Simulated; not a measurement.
# Ca2SnO4: elastic constants, part 2 of 4

This session takes Ca2SnO4 and sets out to find the equilibrium cell, tighten the relaxation for response calculations and compute the elastic constants.

DFT PBEsol, scalar-relativistic, plane waves, PAW. The steps go on from the part before.

### 3 The relaxation

Changes to input.yaml since step 2:

```diff
@@ -23,3 +23,3 @@
 kpoints:
-  mp_grid: { grid: [4, 2, 6] }
+  mp_grid: { grid: [4, 4, 8] }
 hamiltonian:
@@ -27,3 +27,3 @@
 scf:
-  occupations: { method: gaussian, width: 0.1 }
+  occupations: { method: gaussian, width: 0.02 }
 output:
@@ -32 +32,6 @@
   eigenvalues: true
+relax:
+  adjacent_minimum: "off"
+  f_tol: 0.005
+  max_steps: 80
+  cell: { stress_tol: 0.05 }
```

Started as:

```
dft run input.yaml --threads 4 --pin off --max-ram 12288MiB --backend cpu --events-out ev --progress --plain --runs-dir out
```

What it wrote:

```text
Warning: RAYON_NUM_THREADS=4 ignored (pool sized by the plan → 4); use --threads N
Engine: dft, x86_64-unknown-linux-gnu
Pseudopotentials: kind: paw
Pseudopotential: Ca, paw, valence charge 10, recommended cutoff 420 eV (normal), Ca.paw
Pseudopotential: Sn, paw, valence charge 14, recommended cutoff 420 eV (normal), Sn.paw
Pseudopotential: O, paw, valence charge 6, recommended cutoff 420 eV (normal), O.paw
Functional definition: PBEsol
  exchange = pbesol_x
  correlation = pbesol_c
Crystal: 14 atoms, lattice volume = 182.334 Å³
Basis set: ecut = 420 eV, 3569 PW (Γ), exchange–correlation on 80×144×48 points (8 copies of the dense FFT grid, shifted against one another)
Bands: 72, of which v1, the nominal top of the filled ones, is band 58 counted from 1 (57 counted from 0)
Symmetry: 8 space group operations
Space group: Pbam (ITA 55), of the structure as read, at distance tolerance 5.7e-5 Å
k-points: 45 of 128
Non-local potential: Ca, projectors of the file, l = 0: 3, l = 1: 2, l = 2: 2
Non-local potential: Sn, projectors of the file, l = 0: 2, l = 1: 2, l = 2: 2, l = 3: 2
Non-local potential: O, projectors of the file, l = 0: 2, l = 1: 2, l = 2: 1
PAW form: soft (Blöchl's): semilocal exchange-correlation on the pseudo side does not see the compensation charge
PAW frozen core: Ca, regenerated for the run's functional, and the local potential with it (the file was generated under x = pbe(κ = 0.804, μ = 0.2195149727645171), c = pbe(β = 0.06672455060314922))
PAW frozen core: Sn, regenerated for the run's functional, and the local potential with it (the file was generated under x = pbe(κ = 0.804, μ = 0.2195149727645171), c = pbe(β = 0.06672455060314922))
PAW frozen core: O, regenerated for the run's functional, and the local potential with it (the file was generated under x = pbe(κ = 0.804, μ = 0.2195149727645171), c = pbe(β = 0.06672455060314922))
PAW one-centre angular grid: Ca, 110 points (default); XC on 64 Gauss nodes
PAW one-centre angular grid: Sn, 590 points (default); XC on 64 Gauss nodes
PAW one-centre angular grid: O, 110 points (default); XC on 64 Gauss nodes
Initial density: superposition of atomic densities (neutral atoms: chi_scale 0, normalization atom), corrected by the library's trained network
Initial wavefunctions: pseudopotential atomic-orbital guess
Functional: x = pbesol(κ = 0.804, μ = 0.12345679012345678), c = pbesol(β = 0.046)
SCF iter   1: F=—  HF=-23576.860347 eV  |F-HF|=—  |Δ(HF+E_count)|=         —  Δρ=1.49e-2  dr2=3.31e-1  ethr=1.77e-3  ⟨swp⟩=8.6  Hψ=14990  notcnv=0  defer=61
preconditioner: auto → Resta (q_TF=auto, 2.530 Å⁻¹)  ε∞=3.6  [insulator: Δε(μ)=2.800 eV  Ē_g=17.634 eV  σ=0.020 eV  W_gap=1.00  n_scr=48 (ndim 8)  ℏωp=28.6 eV  f_vac=0.042  D(μ)=0.00/eV (n_scr^D=0)  ε∞_Penn≈3.6]
SCF iter   2: F=—  HF=-23576.776094 eV  |F-HF|=—  |Δ(HF+E_count)|=   8.43e-2  Δρ=3.36e-3  dr2=1.06e-2  ethr=2.85e-4  ⟨swp⟩=2.2  Hψ=5271  notcnv=0  defer=412
SCF iter   3: F=—  HF=-23576.773689 eV  |F-HF|=—  |Δ(HF+E_count)|=   2.40e-3  Δρ=1.20e-3  dr2=1.78e-3  ethr=9.15e-6  ⟨swp⟩=2.1  Hψ=4465  notcnv=0  defer=412
SCF iter   4: F=—  HF=-23576.773663 eV  |F-HF|=—  |Δ(HF+E_count)|=   2.63e-5  Δρ=3.07e-4  dr2=1.35e-4  ethr=1.53e-6  ⟨swp⟩=2.0  Hψ=5648  notcnv=0  defer=412
SCF iter   5: F=—  HF=-23576.773705 eV  |F-HF|=—  |Δ(HF+E_count)|=   4.17e-5  Δρ=2.49e-4  dr2=9.56e-5  ethr=1.17e-7  ⟨swp⟩=2.0  Hψ=4268  notcnv=0  defer=412
SCF iter   6: F=—  HF=-23576.773753 eV  |F-HF|=—  |Δ(HF+E_count)|=   4.88e-5  Δρ=3.03e-5  dr2=1.30e-6  ethr=8.24e-8  ⟨swp⟩=2.0  Hψ=4095  notcnv=0  defer=412
SCF iter   7: F=—  HF=-23576.773755 eV  |F-HF|=—  |Δ(HF+E_count)|=   1.70e-6  Δρ=9.82e-6  dr2=1.85e-7  ethr=1.12e-9  ⟨swp⟩=2.0  Hψ=5237  notcnv=0  defer=412
SCF iter   8: F=-23576.773755 eV  HF=-23576.773755 eV  |F-HF|=3.31e-8  |Δ(HF+E_count)|=   2.05e-7  Δρ=2.85e-6  dr2=2.01e-8  ethr=8.62e-11  ⟨swp⟩=14.0  Hψ=15995  notcnv=0
SCF 1 converged in 8 iterations: F = -23576.773755 eV  dr2 = 2.01e-8
relax step   1: F+E_penalty+E_count = -23576.77375538 eV  Δ(F+E_penalty+E_count) = +0.000e0 eV  max|allowed force component| = 5.514e-1 eV/Å  Δτ_max = 0.0000 Å  P = +0.029 GPa  Ω = 182.334 Å³  (8 SCF iters, dr2 threshold 1.00e-7 eV, accepted)
Crystal: 14 atoms, lattice volume = 179.906 Å³
Basis set: ecut = 420 eV, 3525 PW (Γ), exchange–correlation on 80×144×48 points (8 copies of the dense FFT grid, shifted against one another)
Initial density: handed on by an earlier stage of this run
Initial wavefunctions: those handed on with the density
iter 1 solved again at ethr=2.00e-5 eV; its pass at ethr=3.10e-3 eV (dr2=2.32e-2 eV) is discarded
SCF iter   1: F=—  HF=-23576.833314 eV  |F-HF|=—  |Δ(HF+E_count)|=         —  Δρ=4.11e-3  dr2=2.35e-2  ethr=2.00e-5  ⟨swp⟩=4.7  Hψ=15666  notcnv=0  defer=1
preconditioner: auto → Resta (q_TF=auto, 2.536 Å⁻¹)  ε∞=3.6  [insulator: Δε(μ)=2.893 eV  Ē_g=17.734 eV  σ=0.020 eV  W_gap=1.00  n_scr=48 (ndim 8)  ℏωp=28.8 eV  f_vac=0.038  D(μ)=0.00/eV (n_scr^D=0)  ε∞_Penn≈3.6]
SCF iter   2: F=—  HF=-23576.828374 eV  |F-HF|=—  |Δ(HF+E_count)|=   4.94e-3  Δρ=1.96e-3  dr2=4.65e-3  ethr=2.00e-5  ⟨swp⟩=3.8  Hψ=5439  notcnv=0
SCF iter   3: F=—  HF=-23576.827532 eV  |F-HF|=—  |Δ(HF+E_count)|=   8.42e-4  Δρ=8.32e-4  dr2=1.16e-3  ethr=4.01e-6  ⟨swp⟩=2.2  Hψ=4867  notcnv=0
SCF iter   4: F=—  HF=-23576.827412 eV  |F-HF|=—  |Δ(HF+E_count)|=   1.19e-4  Δρ=2.57e-4  dr2=1.01e-4  ethr=9.99e-7  ⟨swp⟩=2.1  Hψ=4331  notcnv=0
SCF iter   5: F=—  HF=-23576.827408 eV  |F-HF|=—  |Δ(HF+E_count)|=   3.97e-6  Δρ=1.22e-4  dr2=2.82e-5  ethr=8.69e-8  ⟨swp⟩=2.0  Hψ=4557  notcnv=0
SCF iter   6: F=—  HF=-23576.827410 eV  |F-HF|=—  |Δ(HF+E_count)|=   1.75e-6  Δρ=3.32e-5  dr2=2.71e-6  ethr=2.43e-8  ⟨swp⟩=2.0  Hψ=4158  notcnv=0
SCF iter   7: F=-23576.827412 eV  HF=-23576.827412 eV  |F-HF|=2.03e-7  |Δ(HF+E_count)|=   1.91e-6  Δρ=7.56e-6  dr2=1.72e-7  ethr=1.21e-9  ⟨swp⟩=10.2  Hψ=14968  notcnv=0
SCF 2 converged in 7 iterations: F = -23576.827412 eV  dr2 = 1.72e-7
relax step   2: F+E_penalty+E_count = -23576.82741213 eV  Δ(F+E_penalty+E_count) = -5.366e-2 eV  max|allowed force component| = 7.414e-2 eV/Å  Δτ_max = 0.0392 Å  P = +0.622 GPa  Ω = 179.906 Å³  energy of the carried Pulay correction = +9.783e-3 eV  (7 SCF iters, dr2 threshold 1.40e-6 eV, accepted)
Crystal: 14 atoms, lattice volume = 180.773 Å³
Basis set: ecut = 420 eV, 3545 PW (Γ), exchange–correlation on 80×144×48 points (8 copies of the dense FFT grid, shifted against one another)
iter 1 solved again at ethr=1.81e-6 eV; its pass at ethr=3.10e-3 eV (dr2=2.10e-3 eV) is discarded
SCF iter   1: F=—  HF=-23576.830184 eV  |F-HF|=—  |Δ(HF+E_count)|=         —  Δρ=1.25e-3  dr2=2.15e-3  ethr=1.81e-6  ⟨swp⟩=4.2  Hψ=14539  notcnv=0  defer=2
preconditioner: auto → Resta (q_TF=auto, 2.534 Å⁻¹)  ε∞=3.6  [insulator: Δε(μ)=2.878 eV  Ē_g=17.749 eV  σ=0.020 eV  W_gap=1.00  n_scr=48 (ndim 8)  ℏωp=28.7 eV  f_vac=0.039  D(μ)=0.00/eV (n_scr^D=0)  ε∞_Penn≈3.6]
SCF iter   2: F=—  HF=-23576.829661 eV  |F-HF|=—  |Δ(HF+E_count)|=   5.23e-4  Δρ=5.97e-4  dr2=4.68e-4  ethr=1.81e-6  ⟨swp⟩=2.0  Hψ=5100  notcnv=0
SCF iter   3: F=—  HF=-23576.829652 eV  |F-HF|=—  |Δ(HF+E_count)|=   8.39e-6  Δρ=3.15e-4  dr2=1.70e-4  ethr=4.03e-7  ⟨swp⟩=2.3  Hψ=4957  notcnv=0
SCF iter   4: F=—  HF=-23576.829619 eV  |F-HF|=—  |Δ(HF+E_count)|=   3.38e-5  Δρ=7.10e-5  dr2=8.93e-6  ethr=1.47e-7  ⟨swp⟩=2.0  Hψ=4125  notcnv=0
SCF iter   5: F=-23576.829618 eV  HF=-23576.829618 eV  |F-HF|=9.47e-8  |Δ(HF+E_count)|=   5.06e-7  Δρ=2.32e-5  dr2=8.98e-7  ethr=1.21e-9  ⟨swp⟩=8.8  Hψ=17100  notcnv=0
SCF 3 converged in 5 iterations: F = -23576.829618 eV  dr2 = 8.98e-7
relax step   3: F+E_penalty+E_count = -23576.82961802 eV  Δ(F+E_penalty+E_count) = -2.206e-3 eV  max|allowed force component| = 4.353e-2 eV/Å  Δτ_max = 0.0087 Å  P = +0.034 GPa  Ω = 180.773 Å³  energy of the carried Pulay correction = +6.272e-3 eV  (5 SCF iters, dr2 threshold 1.40e-6 eV, accepted)
[... 11 lines left out ...]
relax step   4: F+E_penalty+E_count = -23576.83125955 eV  Δ(F+E_penalty+E_count) = -1.642e-3 eV  max|allowed force component| = 2.697e-2 eV/Å  Δτ_max = 0.0155 Å  P = -0.024 GPa  Ω = 180.851 Å³  energy of the carried Pulay correction = +5.957e-3 eV  (6 SCF iters, dr2 threshold 3.47e-7 eV, accepted)
[... 10 lines left out ...]
relax step   5: F+E_penalty+E_count = -23576.83154786 eV  Δ(F+E_penalty+E_count) = -2.883e-4 eV  max|allowed force component| = 1.815e-2 eV/Å  Δτ_max = 0.0057 Å  P = -0.005 GPa  Ω = 180.856 Å³  energy of the carried Pulay correction = +5.940e-3 eV  (6 SCF iters, dr2 threshold 6.72e-8 eV, accepted)
[... 10 lines left out ...]
relax step   6: F+E_penalty+E_count = -23576.83188457 eV  Δ(F+E_penalty+E_count) = -3.367e-4 eV  max|allowed force component| = 1.085e-3 eV/Å  Δτ_max = 0.0020 Å  P = +0.014 GPa  Ω = 180.807 Å³  energy of the carried Pulay correction = +6.138e-3 eV  (6 SCF iters, dr2 threshold 2.06e-8 eV, accepted)
[... 10 lines left out ...]
relax step   7: F+E_penalty+E_count = -23576.82563034 eV  Δ(F+E_penalty+E_count) = +6.254e-3 eV  max|allowed force component| = 1.040e-3 eV/Å  Δτ_max = 0.0000 Å  P = -0.037 GPa  Ω = 180.807 Å³  stress off target by 6.40e-2 GPa  SCF on the basis re-selected at this cell (its energy is not comparable with the rows above)  (6 SCF iters)
[... 10 lines left out ...]
relax step   8: F+E_penalty+E_count = -23576.82584654 eV  Δ(F+E_penalty+E_count) = -2.162e-4 eV  max|allowed force component| = 4.639e-4 eV/Å  Δτ_max = 0.0004 Å  P = -0.002 GPa  Ω = 180.756 Å³  energy of the carried Pulay correction = +2.019e-4 eV  (5 SCF iters, dr2 threshold 1.02e-8 eV, accepted)
iter 1 solved again at ethr=1.12e-7 eV; its pass at ethr=3.10e-3 eV (dr2=1.30e-4 eV) is discarded
SCF iter   1: F=—  HF=-23576.825569 eV  |F-HF|=—  |Δ(HF+E_count)|=         —  Δρ=7.27e-6  dr2=7.55e-9  ethr=1.12e-7  ⟨swp⟩=5.7  Hψ=25369  notcnv=0  defer=7
eigensolver tolerance schedule: the retry pair's looser diagonalisation over-reported the residual by 17203.29 of it (diagonalisation noise at 1.64 of the residual, at the tolerance the schedule requests for it); recorded, not acted on — ethr = c·dr2/N_el stays at c = 1.0e-1
SCF iter   2: F=—  HF=-23576.825667 eV  |F-HF|=—  |Δ(HF+E_count)|=   9.75e-5  Δρ=3.73e-6  dr2=3.45e-9  ethr=6.51e-12  ⟨swp⟩=3.7  Hψ=8797  notcnv=0  defer=5
SCF iter   3: F=—  HF=-23576.825667 eV  |F-HF|=—  |Δ(HF+E_count)|=   1.05e-7  Δρ=1.84e-6  dr2=7.51e-10  ethr=2.97e-12  ⟨swp⟩=2.0  Hψ=4217  notcnv=0  defer=5
SCF iter   4: F=—  HF=-23576.825667 eV  |F-HF|=—  |Δ(HF+E_count)|=   3.36e-8  Δρ=3.32e-7  dr2=1.63e-10  ethr=1.00e-12  ⟨swp⟩=2.0  Hψ=3999  notcnv=0  defer=5
SCF iter   5: F=-23576.825667 eV  HF=-23576.825667 eV  |F-HF|=1.67e-10  |Δ(HF+E_count)|=  1.02e-10  Δρ=2.21e-7  dr2=5.45e-11  ethr=1.00e-12  ⟨swp⟩=8.3  Hψ=12013  notcnv=0
SCF 9 converged in 5 iterations: F = -23576.825667 eV  dr2 = 5.45e-11
relax step   9: F+E_penalty+E_count = -23576.82566669 eV  Δ(F+E_penalty+E_count) = +1.798e-4 eV  max|allowed force component| = 4.831e-4 eV/Å  Δτ_max = 0.0000 Å  P = -0.003 GPa  Ω = 180.756 Å³  stress off target by 5.51e-3 GPa  SCF on the basis re-selected at this cell (its energy is not comparable with the rows above)  (5 SCF iters)
basis re-selected at this cell: Δ(F+E_penalty+E_count) = +1.798e-4 eV, ΔP = -0.001 GPa vs the last step (what re-selecting the basis moved, of the pressure what is left beyond the Pulay correction that the steps carried, after the strain that the cell walked since its last selection, with what the two solves' SCF thresholds leave and, on support functions, any second-order correction that the steps lacked; it is no measure of the basis error at this ecutwfc). This SCF's stress stands 5.51e-3 GPa from its target on what of the cell is left free (relax.cell.stress_tol is 5.00e-2 GPa) and its largest allowed force component is 4.83e-4 eV/Å (relax.f_tol is 5.00e-3 eV/Å): within both
SCF converged after 5 iterations
Free energy (F): -23576.825667 eV
Harris-Foulkes:  -23576.825667 eV  (|F-HF|=1.67e-10)
Internal energy: -23576.825667 eV  (E = F + TS)
E sigma→0 (E₀):  -23576.825667 eV
Fermi energy:    9.556676 eV
--- Per-component energies (eV) ---
  E_band       = -510.190056
  E_kinetic    = 2901.949040
  E_local      = -6676.472807  (includes V_loc(G=0)·N_el)
  E_nonlocal   = 589.317821
  E_hartree    = 2795.505587
  E_xc         = -1888.437479
  E_vxc        = -1630.195006  (∫ρ·V_xc dr)
  E_paw        = -12716.595286  (= ΣΔE_a)
  E_vpaw       = -1285.819700  (= ΣTr[D̂ρ^β])
  E_aug_tail   = 0.019447  (compensation charges beyond the density's cutoff)
  E_ewald      = -8583.439151
  E_core_change = 1.327160  (= ΣΔE_core)
  E_smearing   = -0.000000  (= −TS)
  E_closure    = -0.000000  (closes the sum)
  Σ components = -23576.825667   (vs F -23576.825667, Δ=0.00e0)
--- Forces (eV/Å), atoms counted from 1 ---
  atom   1  Ca     0.00008399    -0.00009986     0.00000000
  atom   2  Ca    -0.00008399     0.00009986    -0.00000000
  atom   3  Ca     0.00008399     0.00009986     0.00000000
  atom   4  Ca    -0.00008399    -0.00009986    -0.00000000
  atom   5  Sn     0.00000000    -0.00000000     0.00000000
  atom   6  Sn     0.00000000     0.00000000     0.00000000
  atom   7  O      0.00000964     0.00012653     0.00000000
  atom   8  O     -0.00000964    -0.00012653    -0.00000000
  atom   9  O      0.00000964    -0.00012653     0.00000000
  atom  10  O     -0.00000964     0.00012653    -0.00000000
  atom  11  O     -0.00048310    -0.00026719    -0.00000000
  atom  12  O      0.00048310     0.00026719     0.00000000
  atom  13  O     -0.00048310     0.00026719    -0.00000000
  atom  14  O      0.00048310    -0.00026719     0.00000000
  max |Σ_I F_I| component: 1.08e-19 eV/Å
--- Stress (GPa, compression-positive) ---
       -0.005425      -0.000000       0.000000
       -0.000000      -0.005510       0.000000
        0.000000       0.000000       0.002279
  P = ⅓ Tr σ = -0.0029 GPa (-0.029 kbar)
--- Band table (eV; the first three rows and the last of 45) ---
  k-point 0: bands = ["-28.9482", "-28.9384", "-28.8680", "-28.8587", "-11.8051", "-11.7275", "-11.2210", "-11.1804", "-11.1250", "-11.1245", "-11.0562", "-11.0442", "-10.9568", "-10.9524", "-10.9480", "-10.6796", "-10.4536", "-10.2615", "-10.2413", "-10.1151", "-10.0147", "-9.9401", "-9.9257", "-9.8552", "-9.8390", "-9.8304", "-8.8741", "-8.0436", "-7.5905", "-7.5138", "-7.4552", "-6.7161", "-6.2892", "-5.9804", "2.9029", "3.0908", "4.5934", "5.2980", "5.6399", "5.7741", "6.0027", "6.0416", "6.5937", "6.6396", "6.8505", "6.9815", "7.0763", "7.2021", "7.2872", "7.3225", "7.6018", "7.7508", "7.7665", "7.7743", "7.8700", "7.9358", "8.0650", "8.1084", "10.9956", "12.5449", "13.5283", "13.7190", "14.2697", "14.7113", "15.2200", "15.9133", "15.9334", "15.9955", "16.1672", "16.2271", "16.3028", "16.5039"]
  k-point 1: bands = ["-28.9397", "-28.9300", "-28.8607", "-28.8514", "-11.7602", "-11.7036", "-11.2524", "-11.2330", "-11.1820", "-11.1553", "-11.0511", "-11.0421", "-10.9787", "-10.9650", "-10.8369", "-10.6289", "-10.4457", "-10.2924", "-10.2655", "-10.1080", "-10.0968", "-10.0558", "-9.9509", "-9.9146", "-9.9064", "-9.8439", "-8.7033", "-8.0190", "-7.4368", "-7.3618", "-7.3017", "-6.8041", "-6.2852", "-6.0967", "2.8923", "2.9578", "4.6635", "5.3510", "5.3962", "5.6047", "5.7955", "5.8630", "6.4734", "6.5808", "6.6435", "6.9440", "6.9798", "7.2323", "7.2865", "7.5009", "7.5332", "7.5342", "7.5766", "7.8083", "7.8348", "7.9525", "7.9852", "8.0019", "11.6161", "12.8767", "13.7230", "14.0178", "14.7646", "14.7666", "15.1376", "15.6606", "15.8876", "15.8919", "16.1584", "16.2717", "16.3224", "16.5099"]
  k-point 2: bands = ["-28.9191", "-28.9096", "-28.8429", "-28.8338", "-11.6697", "-11.6507", "-11.4720", "-11.4547", "-11.0946", "-11.0871", "-11.0389", "-11.0383", "-11.0138", "-10.9946", "-10.6349", "-10.5747", "-10.4881", "-10.4419", "-10.4279", "-10.2152", "-10.0914", "-10.0906", "-10.0690", "-10.0496", "-9.8998", "-9.8197", "-8.3675", "-7.9325", "-7.1760", "-7.1247", "-6.9392", "-6.8629", "-6.4117", "-6.3093", "2.5244", "2.7715", "4.7982", "4.8746", "4.9829", "5.2196", "5.5837", "5.8216", "6.1842", "6.2091", "6.7150", "6.8909", "6.8956", "7.0081", "7.0547", "7.3011", "7.5600", "7.6129", "7.6531", "7.7514", "7.7680", "7.8140", "7.8332", "7.9834", "12.9119", "13.4057", "13.8512", "14.1304", "14.7978", "15.3990", "15.5339", "15.6018", "15.7574", "15.8061", "15.9579", "16.4845", "16.5787", "16.6429"]
  k-point 44: bands = ["-28.8538", "-28.8538", "-28.8448", "-28.8448", "-11.7171", "-11.7171", "-11.5896", "-11.5896", "-11.0493", "-11.0493", "-11.0308", "-11.0308", "-10.9798", "-10.9798", "-10.7011", "-10.7011", "-10.5051", "-10.5051", "-10.3157", "-10.3157", "-10.2488", "-10.2488", "-9.9494", "-9.9494", "-9.9059", "-9.9059", "-7.6975", "-7.6975", "-7.1215", "-7.1215", "-6.7789", "-6.7789", "-6.4262", "-6.4262", "2.1599", "2.1599", "4.2715", "4.2715", "4.6036", "4.6036", "5.9769", "5.9769", "5.9805", "5.9805", "6.8199", "6.8199", "6.9829", "6.9829", "7.2368", "7.2368", "7.4059", "7.4059", "7.4514", "7.4514", "7.5663", "7.5663", "7.5768", "7.5768", "14.0038", "14.0038", "14.1116", "14.1116", "15.3352", "15.3352", "15.4417", "15.4417", "15.6899", "15.6899", "16.2795", "16.2795", "16.8542", "16.8542"]
--- Relaxed structure (7 steps of the walk, 7 accepted, 2 SCFs on fresh bases) ---
  F+E_penalty+E_count = -23576.82566669 eV   max|allowed force component| = 4.831e-4 eV/Å   (the final SCF, on the basis selected at the relaxed cell)
  cell:  # Å, volume = 180.7560 Å³
    - [5.7290783641597764, -1.1633515804861938e-33, -4.641254863345588e-34]
    - [-1.7968037480927292e-33, 9.665773949054383, 1.153265247412245e-33]
    - [-2.634827009359163e-34, 3.882902961160872e-34, 3.264158249584063]
  atoms:
    - { symbol: Ca, position: [0.07114636788923637, 0.3182462768785588, 0.49999999999999994] }
    - { symbol: Ca, position: [0.928853632110764, 0.6817537231214412, 0.49999999999999994] }
    - { symbol: Ca, position: [0.5711463678892363, 0.1817537231214412, 0.49999999999999994] }
    - { symbol: Ca, position: [0.4288536321107636, 0.8182462768785587, 0.49999999999999994] }
    - { symbol: Sn, position: [-4.037843525070928e-20, -3.671949541042811e-20, 0.0] }
    - { symbol: Sn, position: [0.5, 0.5, 0.0] }
    - { symbol: O, position: [0.36376512870050687, 0.30552716032267757, 1.0691058840368783e-50] }
    - { symbol: O, position: [0.6362348712994932, 0.6944728396773224, 4.276423536147513e-50] }
    - { symbol: O, position: [0.8637651287005067, 0.19447283967732237, -2.1382117680737565e-50] }
    - { symbol: O, position: [0.13623487129949313, 0.8055271603226775, -4.276423536147513e-50] }
    - { symbol: O, position: [0.22932500948477913, 0.04850326088730159, 0.49999999999999994] }
    - { symbol: O, position: [0.7706749905152209, 0.9514967391126984, 0.49999999999999994] }
    - { symbol: O, position: [0.7293250094847792, 0.45149673911269833, 0.49999999999999994] }
    - { symbol: O, position: [0.2706749905152209, 0.5485032608873015, 0.49999999999999994] }
```

Wall time 95 s (4 threads of Intel Xeon Platinum 8375C at 2.90GHz (Ice Lake), shared host); peak memory 0.95 GiB.

Relaxation path:

| step | energy from step 1 (eV/cell) | largest force component (eV/Å) | pressure (GPa) | volume (Å³) |
| --- | --- | --- | --- | --- |
| 1 | 0.0000 | 0.5514 | 0.03 | 182.33 |
| 2 | -0.0537 | 0.0741 | 0.62 | 179.91 |
| 3 | -0.0559 | 0.0435 | 0.03 | 180.77 |
| 4 | -0.0575 | 0.0270 | -0.02 | 180.85 |
| 5 | -0.0578 | 0.0181 | -0.01 | 180.86 |
| 6 | -0.0581 | 0.0011 | 0.01 | 180.81 |
| 7 | -0.0519 | 0.0010 | -0.04 | 180.81 |
| 8 | -0.0521 | 0.0005 | 0.00 | 180.76 |
| 9 | -0.0519 | 0.0005 | 0.00 | 180.76 |

Step 1 is the start. Steps 7, 9 each repeat the geometry before them on a plane-wave basis chosen anew, so the energy can jump there without any move.

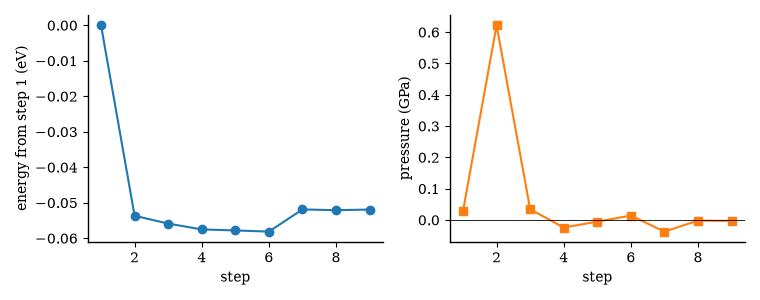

Energy and pressure along the relaxation.

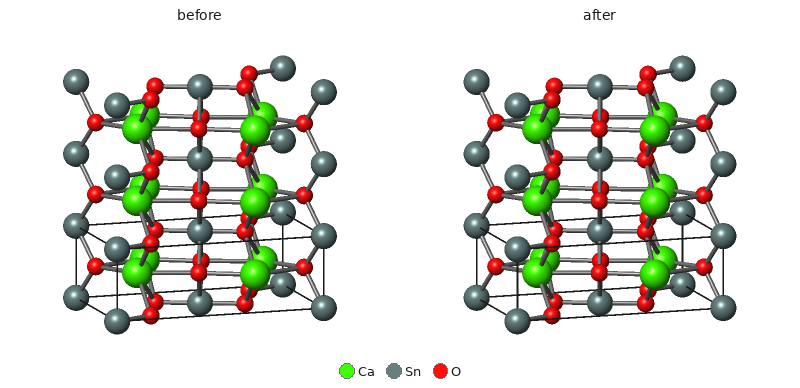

Before and after, at one scale. The change is too small to see at this scale.

|  | before | after | change |
| --- | --- | --- | --- |
| a (Å) | 5.754 | 5.729 | -0.4 % |
| b (Å) | 9.702 | 9.666 | -0.4 % |
| c (Å) | 3.266 | 3.264 | -0.1 % |
| volume (Å³/atom) | 13.02 | 12.91 | -0.9 % |
| shortest distance (Å) | 2.007 | 2.035 | +1.4 % |
| space group (0.01 Å) | Pbam | Pbam | same |

The run keeps the 8 symmetry operations of the start, so it could not have lowered the symmetry.

[end of part 2 of 4]
